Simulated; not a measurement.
## Electronic structure of GeSe (slab) in real space

Input

```
crystal:
  lattice:
    - [3.8946405914, 0.0, 0.0]
    - [0.0, 4.3877198831, 0.0]
    - [0.0, 0.0, 64.4375806597]
  atoms:
    - { symbol: Ge, position: [0.25, 0.3992614419, 0.3519167338] }
    - { symbol: Se, position: [0.75, 1.0008747878, 0.3534317804] }
    - { symbol: Se, position: [0.25, 0.4987497491, 0.3906857977] }
    - { symbol: Ge, position: [0.75, 0.8956306422, 0.3927563035] }
    - { symbol: Ge, position: [0.25, 0.1107837833, 0.435975594] }
    - { symbol: Se, position: [0.75, 0.5023254542, 0.4394982257] }
    - { symbol: Se, position: [0.25, 0.0022006179, 0.4752976285] }
    - { symbol: Ge, position: [0.75, 0.6106149689, 0.4788552349] }
    - { symbol: Ge, position: [0.25, 0.3893850311, 0.5211447651] }
    - { symbol: Se, position: [0.75, 0.9977993821, 0.5247023715] }
    - { symbol: Se, position: [0.25, 0.4976745458, 0.5605017743] }
    - { symbol: Ge, position: [0.75, 0.8892162167, 0.564024406] }
    - { symbol: Ge, position: [0.25, 0.1043693578, 0.6072436965] }
    - { symbol: Se, position: [0.75, 0.5012502509, 0.6093142023] }
    - { symbol: Se, position: [0.25, -0.0008747878, 0.6465682196] }
    - { symbol: Ge, position: [0.75, 0.6007385581, 0.6480832662] }
  periodic: [true, true, false]
basis:
  ecutwfc: 420
kpoints:
  mp_grid: { grid: [8, 6, 1] }
  band_path:
    path:
      - [0.0, 0.0, 0.0]
      - [0.05, 0.0, 0.0]
      - [0.1, 0.0, 0.0]
      - [0.15, 0.0, 0.0]
      - [0.2, 0.0, 0.0]
      - [0.25, 0.0, 0.0]
      - [0.3, 0.0, 0.0]
      - [0.35, 0.0, 0.0]
      - [0.4, 0.0, 0.0]
      - [0.45, 0.0, 0.0]
      - [0.5, 0.0, 0.0]
      - [0.5, 0.05, 0.0]
      - [0.5, 0.1, 0.0]
      - [0.5, 0.15, 0.0]
      - [0.5, 0.2, 0.0]
      - [0.5, 0.25, 0.0]
      - [0.5, 0.3, 0.0]
      - [0.5, 0.35, 0.0]
      - [0.5, 0.4, 0.0]
      - [0.5, 0.45, 0.0]
      - [0.5, 0.5, 0.0]
      - [0.45, 0.5, 0.0]
      - [0.4, 0.5, 0.0]
      - [0.35, 0.5, 0.0]
      - [0.3, 0.5, 0.0]
      - [0.25, 0.5, 0.0]
      - [0.2, 0.5, 0.0]
      - [0.15, 0.5, 0.0]
      - [0.1, 0.5, 0.0]
      - [0.05, 0.5, 0.0]
      - [0.0, 0.5, 0.0]
      - [0.0, 0.45, 0.0]
      - [0.0, 0.4, 0.0]
      - [0.0, 0.35, 0.0]
      - [0.0, 0.3, 0.0]
      - [0.0, 0.25, 0.0]
      - [0.0, 0.2, 0.0]
      - [0.0, 0.15, 0.0]
      - [0.0, 0.1, 0.0]
      - [0.0, 0.05, 0.0]
      - [0.0, 0.375, 0.0]
      - [0.0, -0.067708, 0.0]
    npoints: 1
hamiltonian:
  xc: pbe
  dispersion: d3bj
scf:
  occupations: { method: gaussian, width: 0.02 }
  n_extra_bands: 12
output:
  eigenvalues: true
  write_density: true
  write_potential: true
  elf: true
  volumetric_format: npy
magnetization:
  noncollinear: true
  spin_orbit: true
```

Run with:

```sh
dft run input.yaml --threads 8 --pin off --max-ram 22528MiB --backend cpu --events-out ev --progress --plain --runs-dir out
```

Theory: DFT PBE+D3(BJ), spin-orbit coupling, plane waves, PAW.

In a PAW calculation such maps are meaningful between the atoms, not at the nuclei.

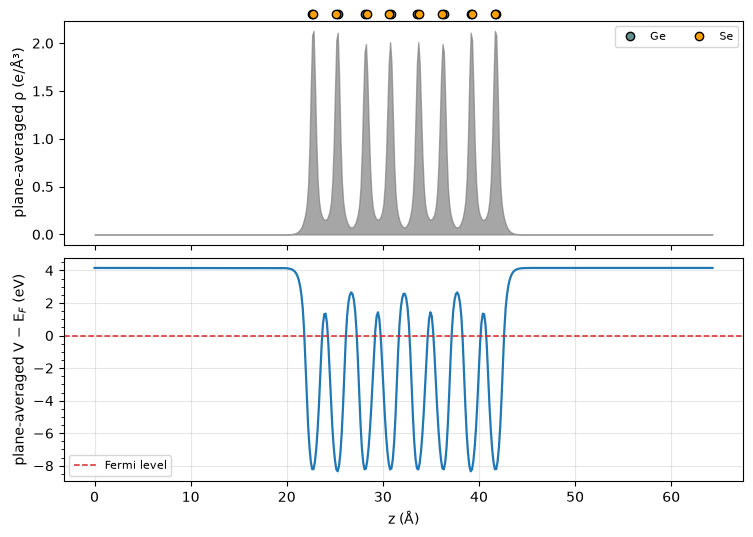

Figure 1. Plane average of the electrostatic potential energy of an electron and of the valence electron density across the slab. Circles mark the heights of the atoms.

How far above the Fermi level of the calculation is the vacuum level?

4.2 eV. The slab has a gap, so the Fermi level lies inside it and this isn't a work function in the metallic sense.

How thick is the slab, and how wide the vacuum?

The outermost nuclei are 19.1 Å apart, in 8 atomic planes; the empty part of the cell is 45.4 Å wide.

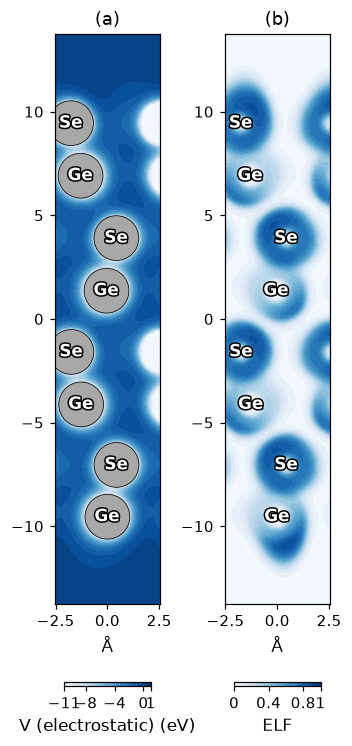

Figure 2. (a) electrostatic potential energy of an electron; (b) ELF on the (100) plane of the calculation cell, a cut from vacuum to vacuum. Grey discs cover the atomic cores in the potential map.

Interpret the plot.

Atoms in the plane: Ge and Se.
Ge–Se (2.54 Å): the ELF is about 0.70 at the midpoint.
Ge–Se (2.58 Å): the ELF is about 0.70 at the midpoint.
The ELF also peaks beside Ge and Se, away from the bonds: lone-pair regions.
Outside the cores the potential energy rises away from the atoms and is highest in the vacuum; its zero is arbitrary.

Timing: the run behind this (16 atoms in its input) needed 5.8 min of wall time on 8 threads of AMD EPYC 9R45 (Zen 5), with a peak memory of 20 GiB. The host was shared, so the time is rough. The program was a development build.
